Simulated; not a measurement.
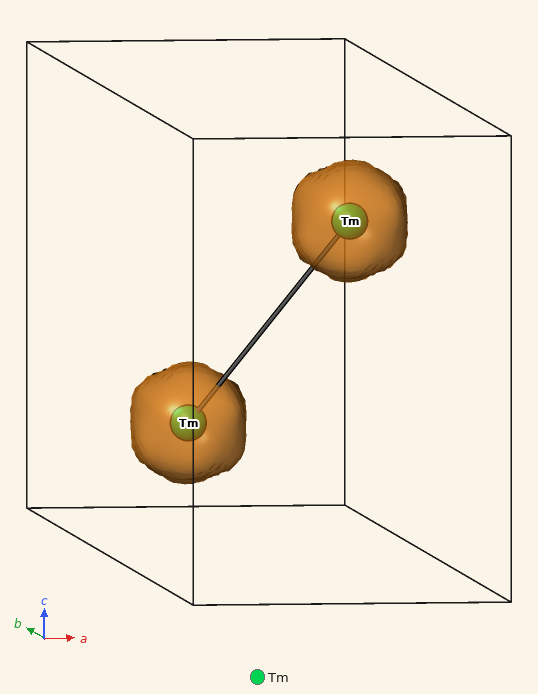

*Tm. Isosurface of the spin density at +0.15 e/Å³ (orange), seen at an oblique angle. Sticks mark near contacts.*

Space group P6₃/mmc; the SCF solution may not be the lowest one; no Hubbard U on the f states and no spin–orbit coupling; the program warned that a lower state may break the symmetry and an open shell was started evenly filled; spin-polarised.

Method: Kohn-Sham DFT of a periodic cell, PBEsol, built-in PAW.

Core electrons are frozen (PAW), and the valence fields are smoothed inside the atomic spheres.

```
Tm
1.0
     3.56093    0.00000    0.00000
    -1.78046    3.08385    0.00000
     0.00000    0.00000    5.59139
Tm
2
Direct
  0.66667 0.33333 0.75000
  0.33333 0.66667 0.25000
```

> Describe the spin distribution.

The largest spin moments sit on Tm: +1.2 μB (×2) in one cell of 2 atoms: parallel main moments (a ferromagnetic arrangement) in this solution. The cell of the calculation (2 atoms) carries 2.2 μB of net spin moment.

Time and hardware: a run of the PBEsol single point behind this (2 atoms in its input) took 97 s of wall time on one thread of Intel Xeon at 2.3 GHz, with a peak memory of 0.56 GiB. The host was shared, and the program was a development build.
